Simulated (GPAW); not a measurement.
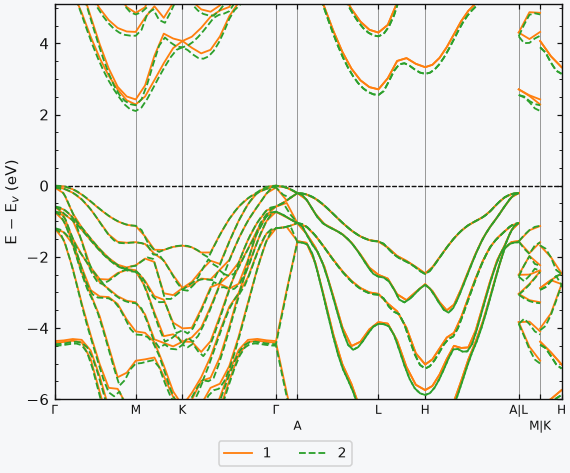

Band structures of SiC, space group P6_3mc (No. 186), 8 atoms in the cell (a = 3.076 Å, c = 10.071 Å (hexagonal axes)), by two methods on the same cell. Each is counted from its own valence-band top.

Which curve is which? The methods: revTPSS, OLYP.

1 is OLYP; 2 is revTPSS. OLYP gives a gap of 2.28 eV along the path and revTPSS gives a gap of 2.10 eV along the path.

Settings. OLYP: PAW data sets generated in the run's folder for this functional, no spin polarisation, no spin-orbit coupling, 6×6×2 k mesh, 800 eV cutoff, Fermi-Dirac smearing of 0.05 eV (GPAW). revTPSS: GPAW PAW data sets (gpaw-data 1.2.1), no spin polarisation, no spin-orbit coupling, 6×6×2 k mesh, 800 eV cutoff, Fermi-Dirac smearing of 0.05 eV (GPAW 26.7.0).

The cell is at 4 GPa in OLYP and 2 GPa in revTPSS. The k mesh is coarse. LDA, GGA and most meta-GGA functionals understate gaps. The cell is a database's computed one. revTPSS: the PAW data sets were made with another functional.

Wall times with 8 atoms in the input: OLYP band structure, 2.8 min on one thread of Intel Xeon Platinum 8488C (Sapphire Rapids); revTPSS band structure, 11 min on one thread of Arm Neoverse V2. This isn't a like-for-like benchmark. The hosts were shared with other jobs.
